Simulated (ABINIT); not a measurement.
# Al2Au (Fm-3m) in ABINIT: reference runs

How does Al2Au come out in PBEsol? The cell is run as given and disturbed.

Everything below comes from runs of ABINIT 10.8.3 (patched build). Logs are shortened: lines on timing, memory, paths and dates and some standing lists are left out, and cuts for length are marked. The log counts tension as positive stress, the text compression.

## 1. The crystal as given

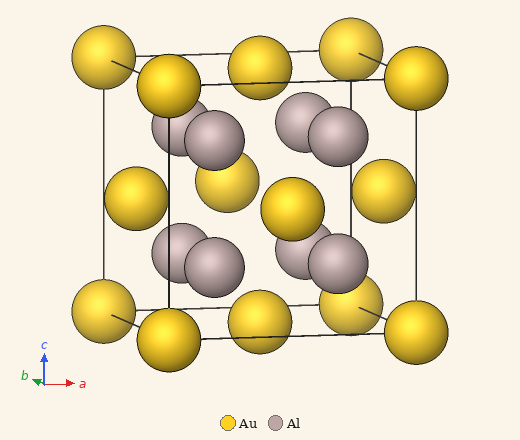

The structure, seen slightly off an axis (gold amber, aluminium light grey).

## 2. Single point, PBEsol

The input, run.abi:

```
# Pseudopotentials
pp_dirpath "./"
pseudos "Au.upf, Al.upf"

# Structure
acell 3*1.0
rprim
     0.0000000000     5.6691783739     5.6691783739
     5.6691783739     0.0000000000     5.6691783739
     5.6691783739     5.6691783739     0.0000000000
ntypat 2
znucl 79 13
natom 3
typat 1 2 2
xcart
     0.0000000000     0.0000000000     0.0000000000
     4.5000000000     4.5000000000     4.5000000000
     1.5000000000     1.5000000000     1.5000000000 Angstrom

# Plane-wave basis
ecut 1034.032677 eV

# k points
kptopt 1
ngkpt 8 8 8
nshiftk 1
shiftk 0.0 0.0 0.0

# Exchange and correlation
ixc -116133

# Bands and occupations
nband 17
occopt 3
tsmear 0.00183747

# SCF cycle
nstep 100
tolvrs 1.0e-10

# Output
iomode 3
prtwf 0
prtden 0
prteig 0
prtebands 0
enunit 1
```

Potentials or basis: PseudoDojo NC SR PBEsol v0.4.1 standard.

Command:

```bash
> abinit run.abi > log 2>&1
```

run.abo:

```text
.Version 10.8.3 of ABINIT
 Symmetries : space group Fm -3 m (#225); Bravais cF (face-center cubic)
================================================================================
 Values of the parameters that define the memory need of the present run
     intxc =       0    ionmov =       0      iscf =       7    lmnmax =       7
     lnmax =       7     mgfft =      48  mpssoang =       4    mqgrid =    3001
     natom =       3  nloc_mem =       1    nspden =       1   nspinor =       1
    nsppol =       1      nsym =      48    n1xccc =    2501    ntypat =       2
    occopt =       3   xclevel =       2
       mpw =        4128          nfft =      110592          nkpt =          29
================================================================================
================================================================================

--------------------------------------------------------------------------------
------------- Echo of variables that govern the present computation ------------
--------------------------------------------------------------------------------
 -outvars: echo values of preprocessed input variables --------
            acell      1.0000000000E+00  1.0000000000E+00  1.0000000000E+00 Bohr
              amu      1.96966540E+02  2.69815390E+01
             ecut      3.80000000E+01 Hartree
           enunit           1
              ixc     -116133
         kptrlatt        8    0    0      0    8    0      0    0    8
          kptrlen      6.41394316E+01
            natom           3
            nband          17
            ngfft          48      48      48
             nkpt          29
            nstep         100
             nsym          48
           ntypat           2
           occopt           3
           prtden           0
        prtebands           0
           prteig           0
            prtwf           0
            rprim      0.0000000000E+00  5.6691783739E+00  5.6691783739E+00
                       5.6691783739E+00  0.0000000000E+00  5.6691783739E+00
                       5.6691783739E+00  5.6691783739E+00  0.0000000000E+00
          spgroup         225
           tolvrs      1.00000000E-10
           tsmear      1.83747000E-03 Hartree
            typat      1  2  2
           xangst      0.0000000000E+00  0.0000000000E+00  0.0000000000E+00
                       4.4999999970E+00  4.4999999970E+00  4.4999999970E+00
                       1.4999999990E+00  1.4999999990E+00  1.4999999990E+00
            xcart      0.0000000000E+00  0.0000000000E+00  0.0000000000E+00
                       8.5037675609E+00  8.5037675609E+00  8.5037675609E+00
                       2.8345891870E+00  2.8345891870E+00  2.8345891870E+00
             xred      0.0000000000E+00  0.0000000000E+00  0.0000000000E+00
                       7.5000000000E-01  7.5000000000E-01  7.5000000000E-01
                       2.5000000000E-01  2.5000000000E-01  2.5000000000E-01
            znucl       79.00000   13.00000

================================================================================

 chkinp: Checking input parameters for consistency.

================================================================================
== DATASET  1 ==================================================================

--- !DatasetInfo
iteration_state: {dtset: 1, }
dimensions: {natom: 3, nkpt: 29, mband: 17, nsppol: 1, nspinor: 1, nspden: 1, mpw: 4128, }
cutoff_energies: {ecut:  38.0, pawecutdg:  -1.0, }
electrons: {nelect:   2.50000000E+01, charge:   0.00000000E+00, occopt:   3.00000000E+00, tsmear:   1.83747000E-03, }
meta: {optdriver: 0, ionmov: 0, optcell: 0, iscf: 7, paral_kgb: 0, }
...

 Real(R)+Recip(G) space primitive vectors, cartesian coordinates (Bohr,Bohr^-1):
 R(1)=  0.0000000  5.6691784  5.6691784  G(1)= -0.0881962  0.0881962  0.0881962
 R(2)=  5.6691784  0.0000000  5.6691784  G(2)=  0.0881962 -0.0881962  0.0881962
 R(3)=  5.6691784  5.6691784  0.0000000  G(3)=  0.0881962  0.0881962 -0.0881962
 Unit cell volume ucvol=  3.6441006E+02 bohr^3
 Angles (23,13,12)=  6.00000000E+01  6.00000000E+01  6.00000000E+01 degrees

 getcut: wavevector=  0.0000  0.0000  0.0000  ngfft=  48  48  48
         ecut(hartree)=     38.000   => boxcut(ratio)=   2.15749

--- Pseudopotential description ------------------------------------------------
- pspini: atom type   1  psp file is ./Au.upf
12 -116133 3 -1 1340                          pspcod,pspxc,lmax,lloc,mmax
     nproj     2     2     2     1

- pspini: atom type   2  psp file is ./Al.upf
12 -116133 2 -1 1876                          pspcod,pspxc,lmax,lloc,mmax
     nproj     2     2     2     0

   8.39736822E+02                                ecore*ucvol(ha*bohr**3)
--------------------------------------------------------------------------------

================================================================================

--- !BeginCycle
iteration_state: {dtset: 1, }
solver: {iscf: 7, nstep: 100, nline: 4, wfoptalg: 0, }
tolerances: {tolvrs: 1.00E-10, }
...

     iter   Etot(hartree)      deltaE(h)  residm     vres2
 ETOT  1  -151.83262752333    -1.518E+02 1.030E-01 1.019E+03
 ETOT  2  -151.93352673791    -1.009E-01 1.533E-02 1.360E+03
 ETOT  3  -152.11107723212    -1.776E-01 4.506E-03 1.375E+01
 ETOT  4  -152.11239152887    -1.314E-03 5.326E-03 2.322E+00
 ETOT  5  -152.11263333422    -2.418E-04 8.417E-04 1.113E-02
 ETOT  6  -152.11263416458    -8.304E-07 7.275E-04 1.172E-03
 ETOT  7  -152.11263429073    -1.261E-07 2.208E-04 1.737E-05
 ETOT  8  -152.11263429337    -2.634E-09 1.720E-04 6.366E-07
 ETOT  9  -152.11263429344    -6.958E-11 1.326E-04 5.327E-09
 ETOT 10  -152.11263429345    -1.285E-11 1.195E-04 5.141E-11

 At SCF step   10       vres2   =  5.14E-11 < tolvrs=  1.00E-10 =>converged.

 Cartesian components of stress tensor (hartree/bohr^3)
  sigma(1 1)=  2.32939129E-06  sigma(3 2)=  0.00000000E+00
  sigma(2 2)=  2.32939129E-06  sigma(3 1)=  0.00000000E+00
  sigma(3 3)=  2.32939129E-06  sigma(2 1)=  0.00000000E+00

--- !ResultsGS
iteration_state: {dtset: 1, }
comment   : Summary of ground state results
lattice_vectors:
- [  0.0000000,   5.6691784,   5.6691784, ]
- [  5.6691784,   0.0000000,   5.6691784, ]
- [  5.6691784,   5.6691784,   0.0000000, ]
lattice_lengths: [   8.01743,    8.01743,    8.01743, ]
lattice_angles: [ 60.000,  60.000,  60.000, ] # degrees, (23, 13, 12)
lattice_volume:   3.6441006E+02
convergence: {deltae: -1.285E-11, res2:  5.141E-11, residm:  1.195E-04, diffor: null, }
etotal    :  -1.52112634E+02
entropy   :   0.00000000E+00
fermie    :   3.17989359E-01
cartesian_stress_tensor: # hartree/bohr^3
- [  2.32939129E-06,   0.00000000E+00,   0.00000000E+00, ]
- [  0.00000000E+00,   2.32939129E-06,   0.00000000E+00, ]
- [  0.00000000E+00,   0.00000000E+00,   2.32939129E-06, ]
pressure_GPa:  -6.8533E-02
xred      :
- [  0.0000E+00,   0.0000E+00,   0.0000E+00, Au]
- [  7.5000E-01,   7.5000E-01,   7.5000E-01, Al]
- [  2.5000E-01,   2.5000E-01,   2.5000E-01, Al]
cartesian_forces: # hartree/bohr
- [  6.18440316E-32,   6.18440316E-32,  -6.18440316E-32, ]
- [ -1.23688063E-31,   6.18440316E-32,  -6.18440316E-32, ]
- [  6.18440316E-32,  -1.23688063E-31,   1.23688063E-31, ]
force_length_stats: {min:   1.07117005E-31, max:   1.85532095E-31, mean:   1.48045140E-31, }
...

 Integrated electronic density in atomic spheres:
 ------------------------------------------------
 Atom  Sphere_radius  Integrated_density
    1        2.00000         15.54155330
    2        2.00000          0.86810656
    3        2.00000          0.86810656
================================================================================

 ----iterations are completed or convergence reached----

 Mean square residual over all n,k,spin=   79.625E-08; max=  11.954E-05
 reduced coordinates (array xred) for    3 atoms
       0.000000000000      0.000000000000      0.000000000000
       0.750000000000      0.750000000000      0.750000000000
       0.250000000000      0.250000000000      0.250000000000
 rms dE/dt=  7.0121E-31; max dE/dt=  1.0518E-30; dE/dt below (all hartree)
    1       0.000000000000      0.000000000000      0.000000000000
    2       0.000000000000      0.000000000000      0.000000000000
    3       0.000000000000     -0.000000000000      0.000000000000

 cartesian coordinates (angstrom) at end:
    1      0.00000000000000     0.00000000000000     0.00000000000000
    2      4.49999999696516     4.49999999696516     4.49999999696516
    3      1.49999999898839     1.49999999898839     1.49999999898839

 cartesian forces (hartree/bohr) at end:
    1      0.00000000000000     0.00000000000000    -0.00000000000000
    2     -0.00000000000000     0.00000000000000    -0.00000000000000
    3      0.00000000000000    -0.00000000000000     0.00000000000000
 frms,max,avg= 8.7460668E-32 1.2368806E-31   0.000E+00  0.000E+00  0.000E+00 h/b

 cartesian forces (eV/Angstrom) at end:
    1      0.00000000000000     0.00000000000000    -0.00000000000000
    2     -0.00000000000000     0.00000000000000    -0.00000000000000
    3      0.00000000000000    -0.00000000000000     0.00000000000000
 frms,max,avg= 4.4974084E-30 6.3602959E-30   0.000E+00  0.000E+00  0.000E+00 e/A
 length scales=  1.000000000000  1.000000000000  1.000000000000 bohr
              =  0.529177210544  0.529177210544  0.529177210544 angstroms
 Fermi (or HOMO) energy (eV) =   8.65293   Average Vxc (eV)= -10.74346
 Eigenvalues (   eV  ) for nkpt=  29  k points:
 kpt#   1, nband= 17, wtk=  0.00195, kpt=  0.0000  0.0000  0.0000 (reduced coord)
 -98.70265  -49.96657  -49.96657  -49.96657   -1.91455    2.05368    2.05368    2.05368
   3.01930    3.01930   10.91144   11.58579   11.58579   11.58579   12.57856   12.57856
  12.57856
 prteigrs : prtvol=0 or 1, do not print more k-points.

--- !EnergyTerms
iteration_state     : {dtset: 1, }
comment             : Components of total free energy in Hartree
kinetic             :  4.39061180729350E+01
hartree             :  4.61872920795628E+01
xc                  : -2.72804279710007E+01
Ewald energy        : -8.55555775116717E+01
psp_core            :  2.30437330946349E+00
local_psp           : -1.34940215302850E+02
non_local_psp       :  3.26611437540589E+00
internal            : -1.52112322948155E+02
'-kT*entropy'       : -3.11345293219798E-04
total_energy        : -1.52112634293448E+02
total_energy_eV     : -4.13919564465268E+03
band_energy         : -1.61858146826557E+01
...

 Cartesian components of stress tensor (hartree/bohr^3)
  sigma(1 1)=  2.32939129E-06  sigma(3 2)=  0.00000000E+00
  sigma(2 2)=  2.32939129E-06  sigma(3 1)=  0.00000000E+00
  sigma(3 3)=  2.32939129E-06  sigma(2 1)=  0.00000000E+00

-Cartesian components of stress tensor (GPa)         [Pressure= -6.8533E-02 GPa]
- sigma(1 1)=  6.85330577E-02  sigma(3 2)=  0.00000000E+00
- sigma(2 2)=  6.85330577E-02  sigma(3 1)=  0.00000000E+00
- sigma(3 3)=  6.85330577E-02  sigma(2 1)=  0.00000000E+00

== END DATASET(S) ==============================================================
================================================================================

 -outvars: echo values of variables after computation  --------
            acell      1.0000000000E+00  1.0000000000E+00  1.0000000000E+00 Bohr
           etotal     -1.5211263429E+02
            fcart      6.1844031646E-32  6.1844031646E-32 -6.1844031646E-32
                      -1.2368806329E-31  6.1844031646E-32 -6.1844031646E-32
                       6.1844031646E-32 -1.2368806329E-31  1.2368806329E-31
            rprim      0.0000000000E+00  5.6691783739E+00  5.6691783739E+00
                       5.6691783739E+00  0.0000000000E+00  5.6691783739E+00
                       5.6691783739E+00  5.6691783739E+00  0.0000000000E+00
           strten      2.3293912858E-06  2.3293912858E-06  2.3293912858E-06
                       0.0000000000E+00  0.0000000000E+00  0.0000000000E+00
           xangst      0.0000000000E+00  0.0000000000E+00  0.0000000000E+00
                       4.4999999970E+00  4.4999999970E+00  4.4999999970E+00
                       1.4999999990E+00  1.4999999990E+00  1.4999999990E+00
             xred      0.0000000000E+00  0.0000000000E+00  0.0000000000E+00
                       7.5000000000E-01  7.5000000000E-01  7.5000000000E-01
                       2.5000000000E-01  2.5000000000E-01  2.5000000000E-01
 Calculation completed.
```

It took 66 s on 1 thread of Arm Neoverse V2, shared host; peak memory 0.11 GiB.

Results:

```
Free energy                                           : -4139.1956 eV
Pressure                                              : -0.1 GPa
Band gap on the k mesh                                : none (metal or under the smearing width)
Valence electrons inside the program's atomic spheres : Au 15.54; Al 0.87
```

## 3. Single point, PBEsol (atoms moved at random, drawn with an rms of 0.05 Å)

The input, run.abi:

```
# Pseudopotentials
pp_dirpath "./"
pseudos "Au.upf, Al.upf"

# Structure
acell 3*1.0 Angstrom
rprim
     0.0000000000     3.0000000000     3.0000000000
     3.0000000000     0.0000000000     3.0000000000
     3.0000000000     3.0000000000     0.0000000000
ntypat 2
znucl 79 13
natom 3
typat 1 2 2
xred
    -0.0093480000    -0.0091520000     0.0113400000
     0.7310250000     0.7567500000     0.7631390000
     0.2417210000     0.2516200000     0.2599490000
chkprim 0
chksymtnons 0
tolsym 1.0e-6

# Plane-wave basis
ecut 1034.032677 eV

# k points
kptopt 1
ngkpt 8 8 8
nshiftk 1
shiftk 0.0 0.0 0.0

# Exchange and correlation
ixc -116133

# Bands and occupations
nband 17
occopt 3
tsmear 0.05 eV

# SCF cycle
nstep 100
tolvrs 1.0e-10

# Output
iomode 3
prtwf 0
prteig 0
prtebands 0
enunit 2
prtden 1
prtvha 1
prtvclmb 1
prtpot 1
prtelf 1
```

Potentials or basis: PseudoDojo NC SR PBEsol v0.4.1 standard.

Command:

```bash
> abinit run.abi > log 2>&1
```

Wall time 10 min (1 thread of Arm Neoverse V2, shared host); peak memory 0.36 GiB.

It converged, with:

* Free energy: -4139.1832 eV
* Pressure: 0.1 GPa
* Largest force: 0.403 eV/Å
* Band gap on the k mesh: none (metal or under the smearing width)
* Valence electrons inside the program's atomic spheres: Au 15.54; Al 0.87

Forces in eV/Å, atoms in the order of the input:
```
Au   0.330 -0.102  0.207
Al  -0.243  0.110 -0.040
Al  -0.087 -0.008 -0.167
```

Stress tensor (GPa, compression positive):
```
 0.04 -0.39 -0.37
-0.39  0.10  0.48
-0.37  0.48  0.08
```

Levels at points of the mesh, in eV from the Fermi level:
```
           k point  band 9  band 10  band 11  band 12  band 13  band 14  band 15  band 16  band 17
(0.00, 0.00, 0.00)   -5.64    -5.64     2.25     2.87     2.94     2.95     3.92     3.93     3.94
(0.50, 0.00, 0.00)   -5.53    -5.53    -5.52     0.31     0.33     3.25     3.60     3.84     3.86
(0.00, 0.50, 0.00)   -5.53    -5.51    -5.44     0.31     0.42     3.22     3.59     3.76     3.85
(0.50, 0.50, 0.00)   -5.78    -5.33    -5.04    -2.12    -2.12     1.28     2.03     7.65     9.78
(0.00, 0.00, 0.50)   -5.53    -5.51    -5.44     0.30     0.42     3.19     3.59     3.79     3.86
(0.50, 0.00, 0.50)   -5.78    -5.33    -5.04    -2.13    -2.12     1.28     2.03     7.65     9.79
(0.00, 0.50, 0.50)   -5.78    -5.33    -5.04    -2.13    -2.12     1.28     2.03     7.66     9.78
(0.50, 0.50, 0.50)   -5.53    -5.51    -5.45     0.30     0.42     3.21     3.59     3.76     3.87
```

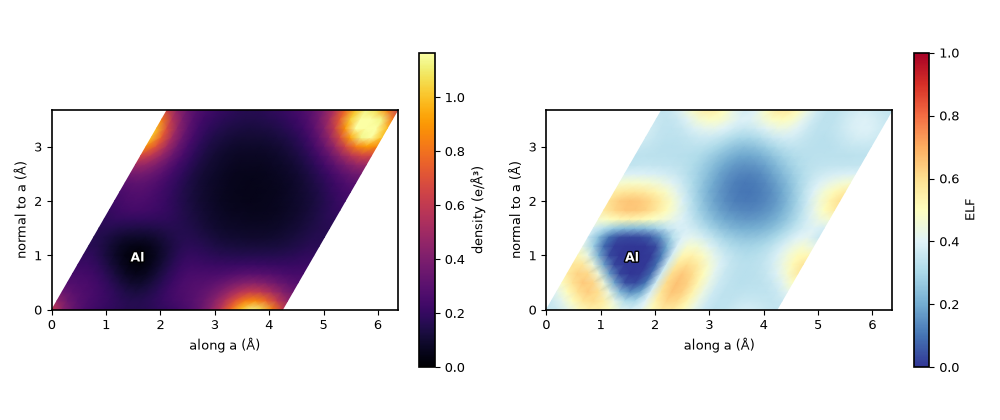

Density (left) and ELF (right) in the ac plane at y = 0.252 (fractional), which holds Al. Only atoms in the plane are labelled; the density scale stops at 1.16 e/Å³. Both are smooth PAW fields of the valence electrons: close to the nuclei they are not physical.

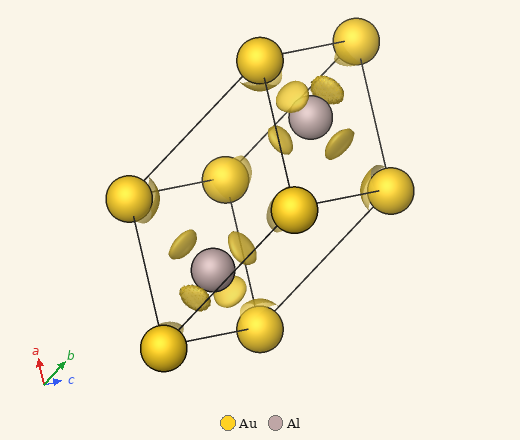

Surface of ELF = 0.65, just under the lower of the main maxima, in one cell; it is cut at the cell's faces.

ELF peaks at 0.71 on the Al–Au line, 0.9 Å from Al.

The run has no spin-orbit coupling, so splittings on Au are missing.
